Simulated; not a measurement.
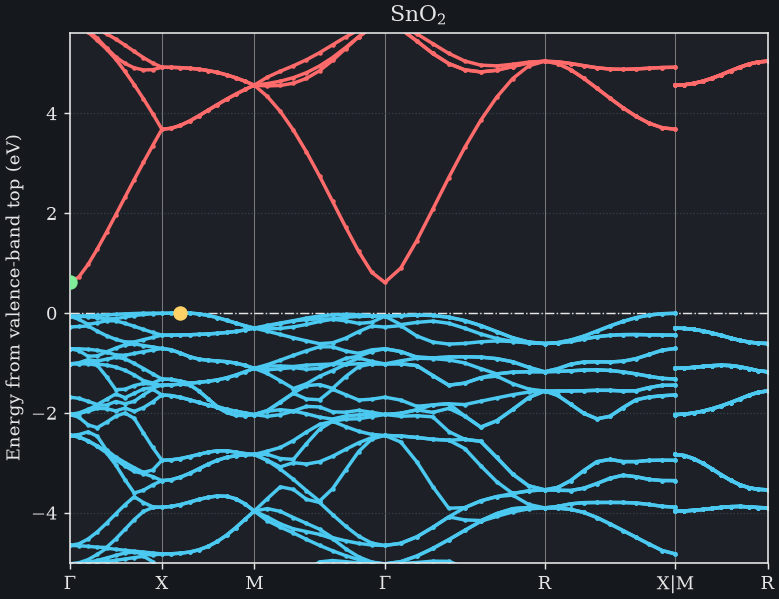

Write a caption that states what the plot shows.

Band structure of SnO₂, space group Pa-3, 12 atoms in the cell (cubic a = 5.175 Å). revPBE, built-in PAW, no spin polarisation, no spin-orbit coupling, 4×4×4 k mesh, 420 eV cutoff, Fermi-Dirac smearing of 0.05 eV. Energies are counted from the top of the valence band.

A semiconductor. The gap along this path is 0.61 eV and indirect, from the valence-band top between X and M to the conduction-band bottom at Γ; the smallest direct gap is 0.67 eV, at Γ. At X the top valence band lies only 0.01 eV lower. The top valence band spans 0.6 eV and the lowest conduction band 4.4 eV. The direct gaps are 5.65 eV at R, 0.67 eV at Γ and 4.87 eV at M.

The PAW data sets were made with another functional. LDA, GGA and most meta-GGA functionals understate gaps. The usual form of SnO2 is rutile.

Run time: a run of the revPBE band structure behind this (12 atoms in its input) took 13 s of wall time on 4 threads of Arm Neoverse V1, with a peak memory of 0.73 GiB. The host was shared with other jobs. The program was a development build.
